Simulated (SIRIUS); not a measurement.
**HfN: 7 runs along one coordinate**

System: HfN (Fm-3m, 2 atoms in the cell).
Method: Kohn-Sham DFT of a periodic cell, PBEsol, dojo-sr-pbesol-0.4.1-standard, no spin polarisation (SIRIUS 7.12.0).

The 7 runs differ only in the geometry, by an even scaling of the cell at fixed fractional positions. The structure derives from an entry of the Crystallography Open Database.

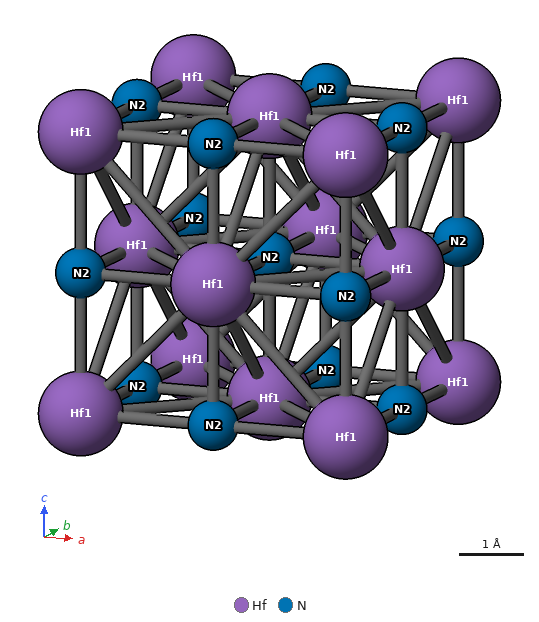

Figure 1. The structure of run 4 (ball-and-stick view of the cell 4 times as large as that of the calculation, set on its symmetry axes, seen slightly off an axis; atoms are numbered from 1 in the order of the input). An atom can appear more than once, as a periodic image.

### Input of run 4
```
{
  "control": {
    "processing_unit": "cpu",
    "verbosity": 2,
    "num_bands_to_print": 16,
    "print_forces": true,
    "print_stress": true
  },
  "parameters": {
    "electronic_structure_method": "pseudopotential",
    "xc_functionals": ["XC_GGA_X_PBE_SOL", "XC_GGA_C_PBE_SOL"],
    "gk_cutoff": 9.2,
    "pw_cutoff": 18.4,
    "ngridk": [10, 10, 10],
    "shiftk": [0, 0, 0],
    "smearing": "fermi_dirac",
    "smearing_width": 0.0018374661,
    "num_bands": 16,
    "num_mag_dims": 0,
    "num_dft_iter": 100,
    "energy_tol": 1e-08,
    "density_tol": 1e-06
  },
  "iterative_solver": {
    "type": "davidson",
    "min_tolerance": 1e-10
  },
  "mixer": {
    "type": "anderson",
    "beta": 0.7,
    "max_history": 8
  },
  "settings": {
    "tol_ne": 1e-10,
    "pseudo_grid_cutoff": 6.5
  },
  "unit_cell": {
    "lattice_vectors": [
      [0.0, 0.707106781187, 0.707106781187],
      [0.707106781187, 0.0, 0.707106781187],
      [0.707106781187, 0.707106781187, 0.0]
    ],
    "lattice_vectors_scale": 6.0291065658,
    "atom_coordinate_units": "lattice",
    "atom_types": ["Hf", "N"],
    "atom_files": {
      "N": "N.json",
      "Hf": "Hf.json"
    },
    "atoms": {
      "Hf": [
        [0.0, 0.0, 0.0]
      ],
      "N": [
        [0.5, 0.5, 0.5]
      ]
    }
  }
}
```

Command:
```bash
upf_to_json N.upf
upf_to_json Hf.upf
OMP_NUM_THREADS=1 sirius.scf --input=sirius.json --output=out.json --task=0
```

Lattice vectors (Å) and fractional positions of run 4:
```
   0.000000    2.256000    2.256000
   2.256000    0.000000    2.256000
   2.256000    2.256000    0.000000
Hf  0.000000  0.000000  0.000000
N   0.500000  0.500000  0.500000
```

Run 6 has the same physical settings and fractional positions; its lattice vectors (Å) are:
```
   0.000000    2.285688    2.285688
   2.285688    0.000000    2.285688
   2.285688    2.285688    0.000000
```

### Results, with one run withheld

```csv
run,volume per atom (Å³),"free energy per atom, from the lowest run given (meV)",pressure (GPa)
1,10.793,27.64,16.67
2,11.023,8.98,9.47
3,11.252,0.10,3.01
4,11.482,0.00,−2.79
5,11.712,7.79,−8.00
6,11.941,?,?
7,12.171,43.90,−16.89
```

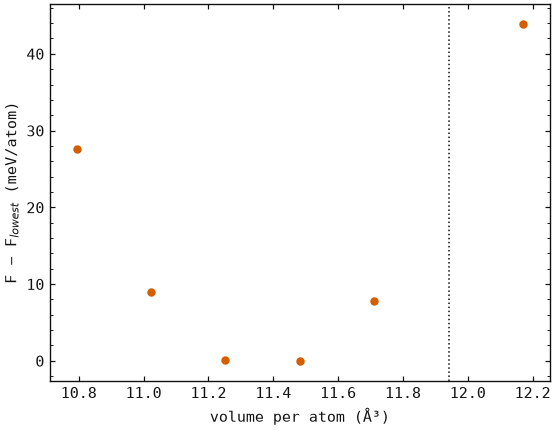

Figure 2. Free energy per atom of the runs given; the dotted line marks run 6.

Estimate the energy of run 6 from the others.

A cubic polynomial in V^(−2/3) (the Birch–Murnaghan form), fitted to the 6 runs given, misses them by at most 0.01 meV per atom. With x = V^(−2/3) − 0.19753 Å⁻², it reads F = −0.95322 − 291.32 x + 5.8494e+05 x² + 3.9953e+05 x³ (meV per atom). At run 6 it gives 22.62 meV per atom, and the run itself gives 22.66. The slope of the fit gives a pressure −dF/dV of −12.67 GPa there, and the run prints −12.69 GPa. The fit has its minimum at 11.369 Å³ per atom, where V d²F/dV² gives 287 GPa: the bulk modulus at this level, since symmetry fixes the shape and the positions.

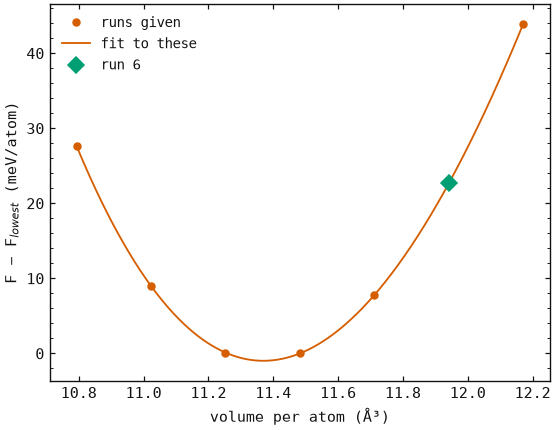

Figure 3. The fit and the withheld run.

### Some lines of the output (run 6)
```
[...]
[find] Efermi                         :       0.65940011
[find] Total energy                   :     -66.85588271 (Ha),    -133.71176541 (Ry)
[find] Free energy (E-TS)             :     -66.85612607 (Ha),    -133.71225213 (Ry)
[find] Efermi                         :       0.65938880
[find] Total energy                   :     -66.85588276 (Ha),    -133.71176552 (Ry)
[find] Free energy (E-TS)             :     -66.85612610 (Ha),    -133.71225220 (Ry)
[find] Efermi                         :       0.65939004
[find] Total energy                   :     -66.85588277 (Ha),    -133.71176554 (Ry)
[find] Free energy (E-TS)             :     -66.85612611 (Ha),    -133.71225221 (Ry)
[find] Efermi                         :       0.65939076
[find] Free energy (E-TS)             :     -66.85612611 (Ha),    -133.71225222 (Ry)
[find] Efermi                         :       0.65939032
[find] Total energy                   :     -66.85588277 (Ha),    -133.71176555 (Ry)
[find] Efermi                         :       0.65938969
```

Notes: Spin–orbit coupling is left out, which matters for Hf. The cell holds an odd number of electrons but the run has no spin polarisation.

Time and hardware: 7 timed runs behind this (PBEsol single point; inputs of 2 atoms) took 23 to 27 s of wall time each (median 25 s), on one thread of Intel Xeon 6975P-C (Granite Rapids). The hosts were shared with other jobs, which can slow a run.
